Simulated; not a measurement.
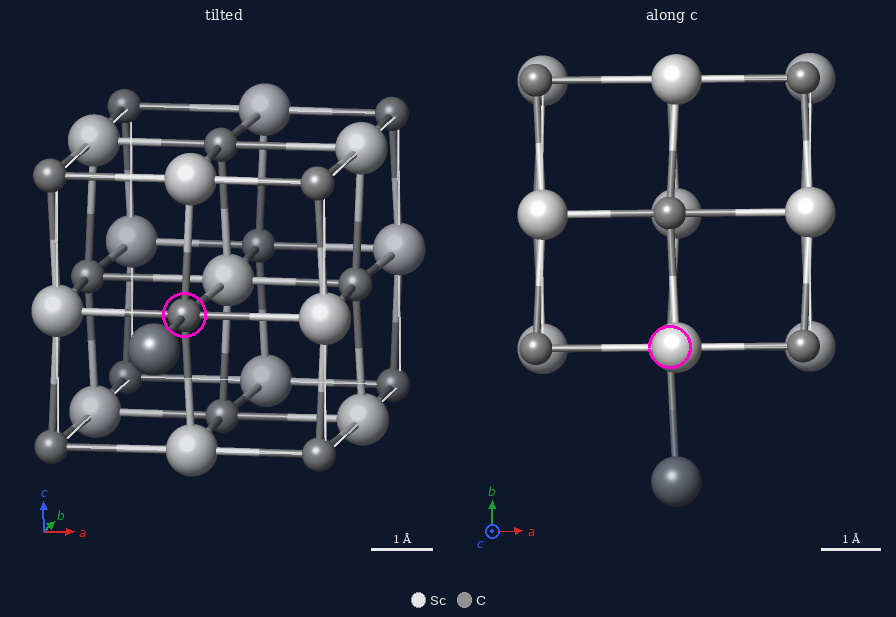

A ball-and-stick rendering, viewed slightly off an axis and along the c axis. The box is the drawn cell (a repeat of the simulation cell); atoms on or close to its faces, edges and corners are drawn wherever they repeat. The neighbours of the ringed atom that lie outside the box are added in fainter colours.

The cell is given by a = 4.56 Å, b = 4.57 Å, c = 4.65 Å, α = 91.07°, β = 87.67°, γ = 89.50°.

Question: What is the chemical formula?

Answer: ScC. The cell holds 4 Sc, 4 C, counting shared atoms by their share.

Question: What sits at the ringed site, and what is around it?

Answer: It is a carbon atom, bonded to six Sc in a distorted octahedral arrangement at about 2.2 to 2.4 Å.

Question: Describe the environment of the Sc atoms.

Answer: Six C in a distorted octahedral arrangement at about 2.2 to 2.4 Å.

Question: What is the topology of the bonding, in broad terms?

Answer: The bonds build a three-dimensional framework.

Question: Identify the parent structure behind the distortion.

Answer: It is a distorted form of a face-centred cubic structure, space group Fm-3m (No. 225) within 0.25 Å: rock salt (NaCl type).

The structure was taken from a structure listed in the Materials Project. The cell was then strained or its atoms displaced on purpose. It went into a calculation with the program.

At this level of theory the cell isn't at rest (compressed, at 11 GPa and force components up to 0.9 eV/Å), so its distances can differ from those at equilibrium, the more so the softer the solid.

Time and hardware: the PBE single point behind this (2 atoms in its input) needed 1.8 min (wall time) on one thread (processor not recorded). Launch command: `dft run input.yaml --threads 1 --pin off --max-ram 1331MiB --backend cpu --events-out ev --progress --plain --runs-dir out`. The program was a development build.
